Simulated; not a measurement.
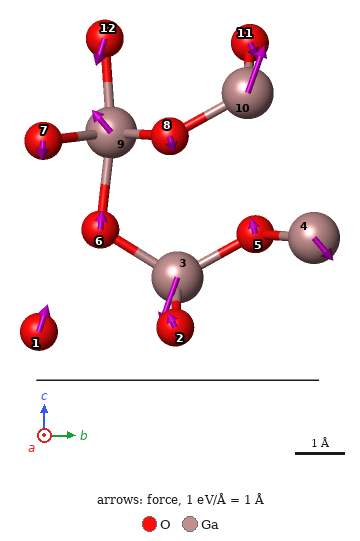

Starting geometry of a slab of composition GaO2 (cut from the C2/m phase) with the computed forces as purple arrows. The picture is a ball-and-stick view of the 2 × 1 repeat of the cell, outlined in the plane, without the vacuum, seen along the a axis.

Case: (1 0 0) slab, atoms relaxed. The slab is the (1 0 0) face of Ga2O3.

The calculation used DFT PBEsol, scalar-relativistic, plane waves, PAW.

The input:
```yaml
crystal:
  lattice:
    - [3.0473530171, 0.0, 0.0]
    - [0.0, 5.8105123894, 0.0]
    - [0.0, 0.0, 21.0524987955]
  atoms:
    - { symbol: O, position: [0.0, 0.0072311455, 0.356252247] }
    - { symbol: O, position: [0.0, 0.4915597231, 0.3604777783] }
    - { symbol: Ga, position: [0.5, 0.4993219294, 0.409628557] }
    - { symbol: Ga, position: [0.0, 0.9842787262, 0.4483111378] }
    - { symbol: O, position: [0.5, 0.7761103962, 0.4519827801] }
    - { symbol: O, position: [0.5, 0.2253374431, 0.456508739] }
    - { symbol: O, position: [0.0, 0.0228488597, 0.543491261] }
    - { symbol: O, position: [0.0, 0.4720759066, 0.5480172199] }
    - { symbol: Ga, position: [0.5, 0.2639075766, 0.5516888622] }
    - { symbol: Ga, position: [0.0, 0.7488643735, 0.590371443] }
    - { symbol: O, position: [0.5, 0.7566265797, 0.6395222217] }
    - { symbol: O, position: [0.5, 0.2409551573, 0.643747753] }
basis:
  ecutwfc: 420
kpoints:
  mp_grid: { grid: [9, 5, 1] }
hamiltonian:
  xc: pbesol
scf:
  occupations: { method: gaussian, width: 0.05 }
output:
  forces: true
  eigenvalues: true
relax:
  adjacent_minimum: "off"
  f_tol: 0.02
  max_steps: 60
efield:
  axis: 3
  dipole_correction: true
  ramp_width: 0.04
```

Run as
```bash
dft run input.yaml --threads 1 --pin off --max-ram 2560MiB --backend cpu --events-out ev --progress --plain --runs-dir out
```

### Is this structure relaxed? If not, where do the atoms go?

It isn't relaxed: the largest force vector, on Ga atoms, is 1.04 eV/Å. The final displacements have little in common with the starting forces (cosine between the two patterns 0.20). The energy falls by 4.313 eV per cell of the calculation in 10 accepted moves (11 points after the start). The largest force component goes from 0.98 to 0.0064 eV/Å. The line search rejected the trial step at point 5 of the run, counted from 0. The largest moves relative to the structure's centre, 0.89 Å, are those of O1 and O12. O12 goes within the plane. Largest moves by element: O 0.89 Å, Ga 0.25 Å. The lattice vectors keep their values. Among the contacts that change: O11–O12 2.816 → 1.467 Å, Ga4–O7 2.016 → 1.964 Å, Ga10–O11 1.842 → 1.887 Å, Ga4–O6 2.077 → 2.122 Å. New near contacts form: O11–O12 (2.82 → 1.47 Å), O1–O2 (2.82 → 1.47 Å). Bond angles that change, for instance: Ga3–O6–Ga9 115.4° → 133.9°, Ga3–O6–Ga4 122.0° → 109.6°, O1–Ga4–O7 169.7° → 158.3°. The run took 15 min on 1 thread of Intel(R) Xeon(R) Processor @ 2.50GHz (Skylake/Cascade Lake), with other jobs on the host, peak memory 0.68 GiB.
